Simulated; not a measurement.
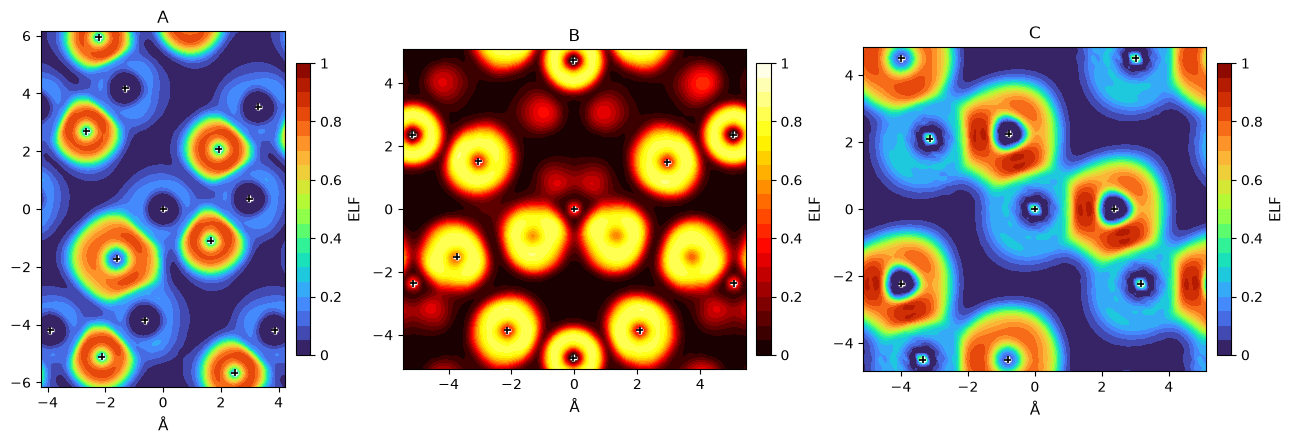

The electron localisation function of 3 systems, each on a plane through atoms (crosses mark nuclei in the plane).

Computed with DFT PBE, scalar-relativistic, plane waves, PAW.

System 1: Ga$_{16}$P$_{15}$Se (cell charge +1, with a compensating background) (cell with a defect), the (010) plane of the calculation cell. 

```xyz
32
Lattice="-5.5051 -5.5051 5.5051 5.5051 5.5051 5.5051 -5.5051 5.5051 -5.5051" Properties=species:S:1:pos:R:3 pbc="T T T"
Ga   -0.0918    2.8443    2.8443
Ga    0.0085    0.0085    5.5123
Ga    2.7441    2.7441    5.5123
Ga   -5.4980    2.7441    2.7441
Ga   -2.7610    5.5136    2.7454
Ga    0.0085    8.2505    2.7441
Ga    0.0085    5.5123    0.0085
Ga   -2.7610    2.7454    5.5136
Ga   -5.4980    0.0085    0.0085
Ga   -2.7597    2.7441    0.0085
Ga    2.7441    5.5123    2.7441
Ga    0.0085    2.7441    8.2505
Ga   -2.7597    0.0085    2.7441
Ga    5.4133    5.4133    5.4133
Ga   -2.6608   -2.6608    5.4133
Ga   -2.6608    5.4133   -2.6608
Se    1.3763    1.3763    1.3763
P    -4.1424    4.1161   -1.3635
P    -1.3635    6.8949   -1.3635
P    -4.1288    1.3763    1.3763
P    -1.3890    4.1416    1.3628
P     1.3763    6.8814    1.3763
P    -4.1424   -1.3635    4.1161
P    -1.3890    1.3628    4.1416
P     1.3898    4.1416    4.1416
P    -1.3891    1.3898   -1.3891
P    -1.3635   -1.3635    6.8949
P     1.3763    1.3763    6.8814
P    -1.3891   -1.3891    1.3898
P    -4.1152    4.1161    4.1161
P    -1.3636    6.8678    4.1161
P    -1.3636    4.1161    6.8678
```

System 2: Zn$_{18}$SeO$_{17}$ (cell with a defect), the (101̄) plane of the calculation cell. 

```
Zn Se O
1.0
     0.00000   -5.68007   -5.29318
    -4.91908    2.84003   -5.29318
     4.91908    2.84003   -5.29318
Zn Se O
18 1 17
Direct
  0.41655 0.08321 0.08321
  0.05862 0.38346 0.05227
  0.38560 0.72529 0.38346
  0.38560 0.38346 0.72529
  0.05862 0.05227 0.38346
  0.71680 0.72529 0.05227
  0.72072 0.38739 0.38739
  0.05587 0.72254 0.72254
  0.71680 0.05227 0.72529
  0.44755 0.45626 0.11421
  0.08575 0.75241 0.13209
  0.44755 0.11421 0.45626
  0.46543 0.75241 0.75241
  0.10632 0.44313 0.44313
  0.78960 0.11421 0.11421
  0.77647 0.77299 0.44313
  0.08575 0.13209 0.75241
  0.77647 0.44313 0.77299
  0.26806 0.93472 0.93472
  0.92442 0.26968 0.92612
  0.25945 0.59108 0.26968
  0.25945 0.26968 0.59108
  0.92442 0.92612 0.26968
  0.60301 0.59108 0.92612
  0.59439 0.26105 0.26105
  0.92803 0.59469 0.59469
  0.60301 0.92612 0.59108
  0.32168 0.33298 0.98835
  0.97610 0.64277 0.98248
  0.32168 0.98835 0.33298
  0.31582 0.64277 0.64277
  0.98276 0.31537 0.31537
  0.66631 0.98835 0.98835
  0.64871 0.64942 0.31537
  0.97610 0.98248 0.64277
  0.64871 0.31537 0.64942
```

System 3: Zr$_{5}$Si$_{6}$SbO$_{24}$ (cell with a defect), the (110) plane of the calculation cell. Spin-polarised.

```
CELL_PARAMETERS angstrom
0.00000 6.67752 0.00000
6.67752 0.00000 0.00000
-3.33876 -3.33876 -9.03521
ATOMIC_POSITIONS crystal
Sb 0.00000 0.00000 0.00000
Zr 0.66620 0.66620 0.33240
Zr 0.33380 0.33380 0.66760
Zr 0.75000 0.25000 0.50000
Zr 0.41521 0.91521 0.83043
Zr 0.08479 0.58479 0.16957
Si 0.16823 0.16823 0.33646
Si 0.83177 0.83177 0.66354
Si 0.50000 0.50000 0.00000
Si 0.25000 0.75000 0.50000
Si 0.91632 0.41632 0.83263
Si 0.58368 0.08368 0.16737
O 0.70315 0.89023 0.78047
O 0.37703 0.56035 0.12071
O 0.04332 0.22776 0.45551
O 0.30962 0.99419 0.61924
O 0.97874 0.65776 0.95748
O 0.64328 0.32675 0.28656
O 0.30962 0.62505 0.61924
O 0.97874 0.29973 0.95748
O 0.64328 0.95982 0.28656
O 0.41219 0.22776 0.45551
O 0.07731 0.89023 0.78047
O 0.74367 0.56035 0.12071
O 0.77224 0.58781 0.54449
O 0.43965 0.25633 0.87929
O 0.10977 0.92269 0.21953
O 0.37495 0.69038 0.38076
O 0.04018 0.35672 0.71344
O 0.70027 0.02126 0.04252
O 0.00581 0.69038 0.38076
O 0.67325 0.35672 0.71344
O 0.34224 0.02126 0.04252
O 0.10977 0.29685 0.21953
O 0.77224 0.95668 0.54449
O 0.43965 0.62297 0.87929
```

### Match each panel to its system.

Panel A is system 2, Zn$_{18}$SeO$_{17}$: the plane holds Zn, Se and O. Zn–O (1.98 Å): the ELF peaks at about 0.85 in the valence shell of O, 0.6 Å from its nucleus, and is about 0.25 at the midpoint; no localised pair shows between them. Panel B is system 3, Zr$_{5}$Si$_{6}$SbO$_{24}$: the plane holds Zr, Si and O. Si–O (1.64 Å): the ELF peaks at about 0.85 between the atoms. Panel C is system 1, Ga$_{16}$P$_{15}$Se: the plane holds Ga, Se and P. Ga–P (2.38 Å): the ELF peaks at about 0.95 in the valence shell of P, 0.7 Å from its nucleus, and is about 0.75 at the midpoint.

Timing: 3 timed runs behind this (PBE relaxation; inputs of 32 to 36 atoms) needed 17 to 46 s of wall time each, on 8 threads of Arm Neoverse V1. Launch command: `dft run input.yaml --threads 8 --pin off --max-ram 16384MiB --backend cpu --events-out ev --progress --plain --runs-dir out`. The hosts were shared with other jobs. The program was a development build.
